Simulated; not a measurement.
System: wurtzite MgTe, space group P6_3mc, 4 atoms in the cell. The cell is scaled at fixed shape and fractional positions. At 33.00 Å³/atom, a = 4.540 Å, c = 7.395 Å (hexagonal axes). Method: PBEsol, built-in PAW set, no spin polarisation, no spin-orbit coupling, 10×10×6 k mesh, 420 eV cutoff, Fermi-Dirac smearing of 0.05 eV.

At 0.4 GPa the lowest conduction level lies 2.42 eV (Γ) above the valence top at Γ.

> How does this level move from −1.5 GPa to 3.1 GPa?

Γ rises by 0.54 eV. A straight line through the points has a slope of +115 at Γ (meV per GPa).

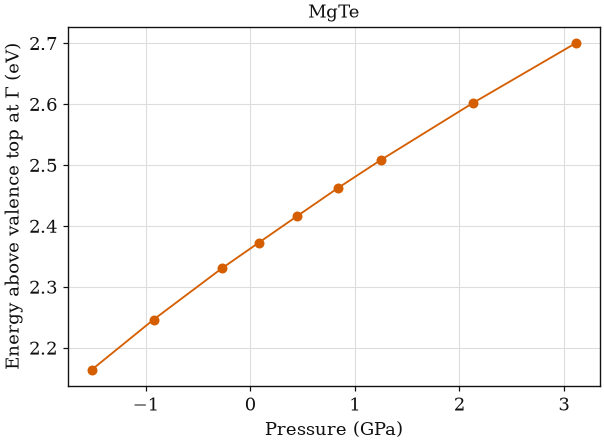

Lowest conduction level at Γ, counted from the valence-band top at Γ.

| pressure | Γ (eV) | volume (Å³/atom) |
| --- | --- | --- |
| −1.5 GPa | 2.16 | 34.98 |
| −0.9 GPa | 2.25 | 34.32 |
| −0.3 GPa | 2.33 | 33.66 |
| 0.1 GPa | 2.37 | 33.33 |
| 0.4 GPa | 2.42 | 33.00 |
| 0.8 GPa | 2.46 | 32.67 |
| 1.2 GPa | 2.51 | 32.34 |
| 2.1 GPa | 2.60 | 31.68 |
| 3.1 GPa | 2.70 | 31.02 |

The PAW data sets were made with another functional. Spin-orbit coupling is left out, which matters for Te. LDA, GGA and most meta-GGA functionals understate gaps.

Run times: 9 timed runs behind this (inputs of 4 atoms) took 14 to 52 s of wall time each (median 35 s), on one thread of various Arm Neoverse and Intel Xeon processors. Launch command: `dft run input.yaml --threads 1 --pin off --max-ram 4096MiB --backend cpu --events-out ev --progress --plain --runs-dir out`. The hosts were shared, so the times are rough. The program was a development build.
